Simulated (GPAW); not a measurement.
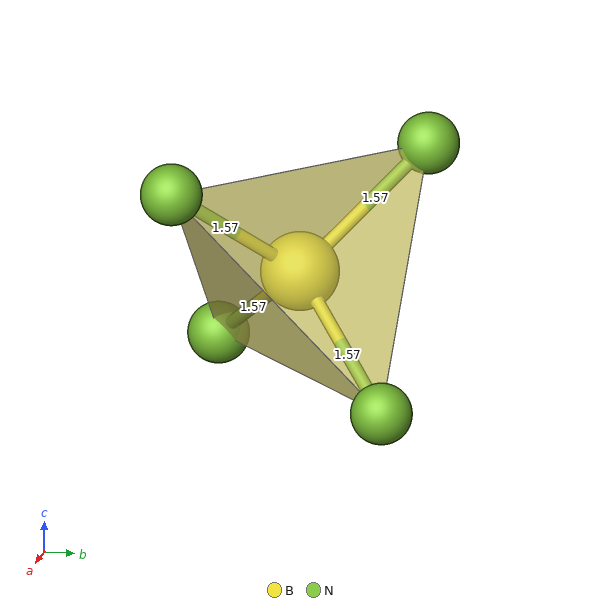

Coordination of B in BN (F-43m); bond lengths in Å. Shape measures S are computed against regular polyhedra or, for capped shapes, the nearer of the equal-edge and equal-bond forms. Origin: a cell listed in the Materials Project, as set up for an electronic-structure calculation.

**What geometry does the central atom have?**

BN4: an essentially ideal tetrahedron (coordination number 4, S = 0.00; next best see-saw, S = 9.8).

**Does the central atom sit at the centroid of its ligands?**

Yes, to within 0.01 Å; the site symmetry is -43m.

A run of the PBE single point behind this (2 atoms in its input) took 9.6 s of wall time on one thread of Intel Xeon 6975P-C (Granite Rapids). The host was shared with other jobs.
